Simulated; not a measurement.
This input was run:

```
crystal:
  lattice:
    - [-2.1380445176, 2.1380445176, 3.8596272511]
    - [2.1380445176, -2.1380445176, 3.8596272511]
    - [2.1380445176, 2.1380445176, -3.8596272511]
  atoms:
    - { symbol: Pb, position: [0.0, 0.0, 0.0] }
    - { symbol: F, position: [0.2554685465, 0.2554685465, 0.0] }
    - { symbol: F, position: [0.7445314535, 0.7445314535, 0.0] }
    - { symbol: F, position: [0.5, 0.0, 0.5] }
    - { symbol: F, position: [0.0, 0.5, 0.5] }
kpoints:
  mp_grid: { grid: [8, 8, 8] }
  band_path:
    path:
      - [0.0, 0.0, 0.0]
      - [0.0, 0.0, 0.5]
      - [0.25, 0.25, 0.25]
      - [0.0, 0.5, 0.0]
      - [0.5, 0.5, -0.5]
      - [0.3267154378, 0.6732845622, -0.3267154378]
      - [-0.3267154378, 0.3267154378, 0.3267154378]
      - [-0.1534308756, 0.1534308756, 0.5]
      - [0.5, 0.5, -0.1534308756]
    npoints: 1
hamiltonian:
  xc: r2scan
scf:
  occupations: { method: fixed }
  n_extra_bands: 5
output:
  forces: true
  stress: true
  eigenvalues: true
```

Command:
```bash
dft run input.yaml --threads 2 --pin off --max-ram 20275MiB --backend cpu --events-out ev --progress --plain --runs-dir out
```

What does the calculation give for the electronic structure?

There is a gap; over the k points computed it is 2.70 eV (indirect; the smallest direct gap is 2.87 eV). Within the window shown, the tallest peak of the filled states lies 0.2 eV under the valence-band top, at about 13 states per eV and cell.

Spin-orbit coupling is left out, which matters for Pb.

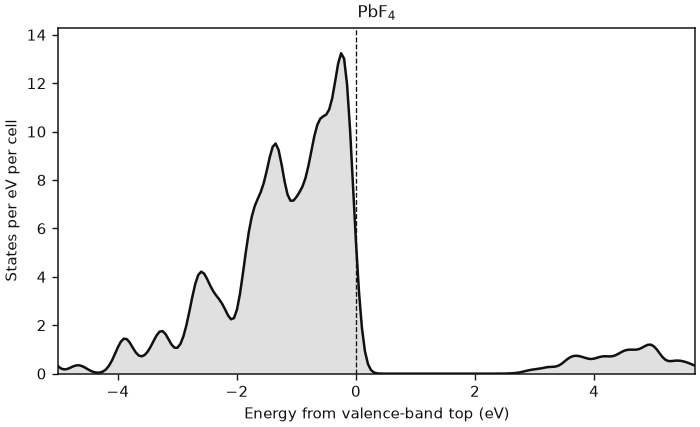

Density of states. Energies are counted from the top of the valence band. The curve is built from the levels of the k mesh with Gaussians 0.3 eV wide, which also blur the band edges.

Run time: the r2SCAN single point behind this (5 atoms in its input) needed 5.8 s on 2 threads of AMD EPYC 7R13 (Zen 3). The host was shared, so the time is rough. The program was a development build.
